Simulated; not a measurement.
## Mending a single-point calculation on AlNi

System: AlNi (Pm-3m, 2 atoms in the cell).
Method of the first run: DFT, PBE, plane waves, PAW.

The structure derives from an entry of the Crystallography Open Database. Text and figures count atoms from 1; the logs count them from 0 in places.

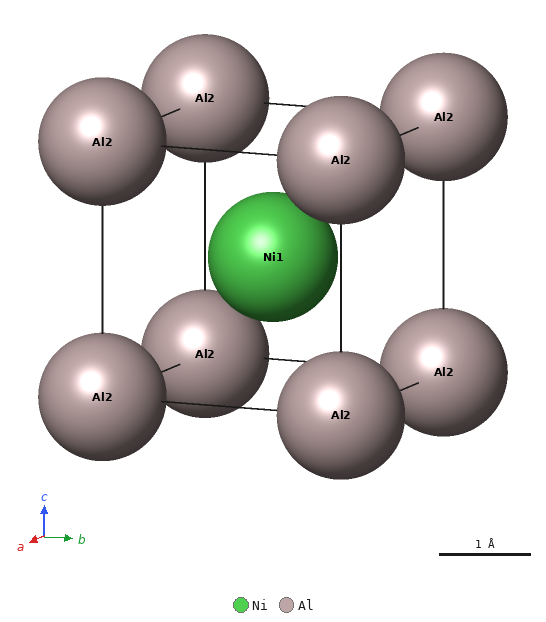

Fig. 1: The structure as given in the input (spheres-only view of the cell of the calculation, seen slightly off an axis; atoms are numbered from 1 in the order of the input). An atom can appear more than once, as a periodic image.

**The input, the first run**
```yaml
crystal:
  lattice:
    - [2.881, 0.0, 0.0]
    - [0.0, 2.881, 0.0]
    - [0.0, 0.0, 2.881]
  atoms:
    - { symbol: Ni, position: [0.5, 0.5, 0.5] }
    - { symbol: Al, position: [0.0, 0.0, 0.0] }
hamiltonian:
  xc: pbe
  pseudopotentials: { kind: paw }
kpoints:
  mp_grid: { grid: [9, 9, 9] }
scf:
  occupations: { method: fermi_dirac, width: 0.05 }
  max_iter: "yes please"
output:
  forces: true
  stress: true
  eigenvalues: true
```

Command:
```bash
dft run input.yaml --threads 2 --pin off --max-ram 5632MiB --backend cpu --events-out ev --progress --plain --runs-dir out
```

Hardware: 2 threads of AMD EPYC (Zen 5), 16 GiB of memory available, shared host.

**Output (the first run)**
```
Error: YAML parse error: error: line 16 column 13: invalid u64
  --> <input>:16:13
   |
14 | scf:
15 |   occupations: { method: fermi_dirac, width: 0.05 }
16 |   max_iter: "yes please"
   |             ^ invalid u64
17 | output:
18 |   forces: true
   |
```

What should be changed in this input?

A setting was made wrong on purpose: a value of the wrong type. The program refused the input: “YAML parse error: error: line 16 column 13: invalid u64 --> <input>:16:13 | 14 | scf: 15 | occupations: { method: fermi_dirac, width: 0.05 } 16 | max_iter: "yes please" | ^ invalid u64 17 | output: 18 | forces: true |”

A run of the same system that converges differs from this input as follows (lines with − go, lines with + come):
```diff
-  max_iter: "yes please"
```

**Output, shortened to warnings, some set-up lines, iterations and results (the second run)**
```
Basis set: ecut = 420 eV, 461 PW (Γ), exchange–correlation on 40×40×40 points (8 copies of the dense FFT grid, shifted against one another)
Symmetry: 48 space group operations
k-points: 35 of 729
Initial density: superposition of atomic densities (neutral atoms: chi_scale 0, normalization atom), corrected by the library's trained network
[...]
SCF iter   1: F=—  HF=-6378.528409 eV  |F-HF|=—  |Δ(HF+E_count)|=         —  Δρ=3.93e-3  dr2=2.09e-3  ethr=1.77e-3  ⟨swp⟩=4.9  Hψ=2423  notcnv=0
SCF iter   2: F=—  HF=-6378.528242 eV  |F-HF|=—  |Δ(HF+E_count)|=   1.66e-4  Δρ=1.26e-3  dr2=1.72e-4  ethr=9.93e-6  ⟨swp⟩=1.8  Hψ=967  notcnv=0  defer=1
SCF iter   3: F=—  HF=-6378.528247 eV  |F-HF|=—  |Δ(HF+E_count)|=   4.36e-6  Δρ=2.97e-4  dr2=9.37e-6  ethr=8.21e-7  ⟨swp⟩=1.1  Hψ=519  notcnv=0  defer=5
SCF iter   4: F=—  HF=-6378.528321 eV  |F-HF|=—  |Δ(HF+E_count)|=   7.39e-5  Δρ=2.63e-5  dr2=9.72e-8  ethr=4.46e-8  ⟨swp⟩=2.5  Hψ=755  notcnv=0  defer=5
SCF iter   5: F=-6378.528321 eV  HF=-6378.528321 eV  |F-HF|=5.35e-9  |Δ(HF+E_count)|=   1.15e-8  Δρ=6.29e-6  dr2=5.50e-9  ethr=4.63e-10  ⟨swp⟩=2.4  Hψ=854  notcnv=0  defer=5
SCF iter   6: F=-6378.528321 eV  HF=-6378.528321 eV  |F-HF|=1.32e-10  |Δ(HF+E_count)|=  7.51e-10  Δρ=1.06e-6  dr2=1.52e-10  ethr=2.62e-11  ⟨swp⟩=2.9  Hψ=1672  notcnv=0
SCF 1 converged in 6 iterations: F = -6378.528321 eV  dr2 = 1.52e-10
SCF converged after 6 iterations
Free energy (F): -6378.528321 eV
Harris-Foulkes:  -6378.528321 eV  (|F-HF|=1.32e-10)
Internal energy: -6378.521703 eV  (E = F + TS)
E sigma→0 (E₀):  -6378.525012 eV
Entropy (-TS):   -0.006618 eV (-3.309 meV/atom)
Fermi energy:    13.987608 eV
--- Per-component energies (eV) ---
  E_band       = -336.485100
  E_kinetic    = 310.986962
  E_local      = -4446.232094  (includes V_loc(G=0)·N_el)
  E_nonlocal   = 647.530859
  E_hartree    = 1913.298398
  E_xc         = -126.300378
  E_vxc        = -140.659204  (∫ρ·V_xc dr)
  E_paw        = -2100.191562  (= ΣΔE_a)
  E_vpaw       = -534.709972  (= ΣTr[D̂ρ^β])
  E_aug_tail   = 0.000487  (compensation charges beyond the density's cutoff)
  E_ewald      = -2577.614375
  E_smearing   = -0.006618  (= −TS)
  E_closure    = -0.000000  (closes the sum)
  Σ components = -6378.528321   (vs F -6378.528321, Δ=0.00e0)
--- Forces (eV/Å), atoms counted from 1 ---
  atom   1  Ni     0.00000000     0.00000000     0.00000000
  atom   2  Al    -0.00000000     0.00000000    -0.00000000
  max |Σ_I F_I| component: 9.67e-29 eV/Å
--- Stress (GPa, compression-positive) ---
        1.953173       0.000000      -0.000000
        0.000000       1.953173       0.000000
        0.000000       0.000000       1.953173
  P = ⅓ Tr σ = 1.9532 GPa (19.532 kbar)
```

**The two runs side by side**

```csv
quantity,the first run,the second run
outcome,refused,converged
free energy per atom (eV),–,−3189.2642
gap on the mesh (eV),–,0.00
pressure (GPa),–,1.95
volume per atom (Å³),–,11.96
largest force (eV/Å),–,0.000
SCF iterations,–,6
irreducible k-points,–,35
plane waves at Γ,–,461
```

Notes on the second run: The run has no spin polarisation, so a magnetic state may lie lower.
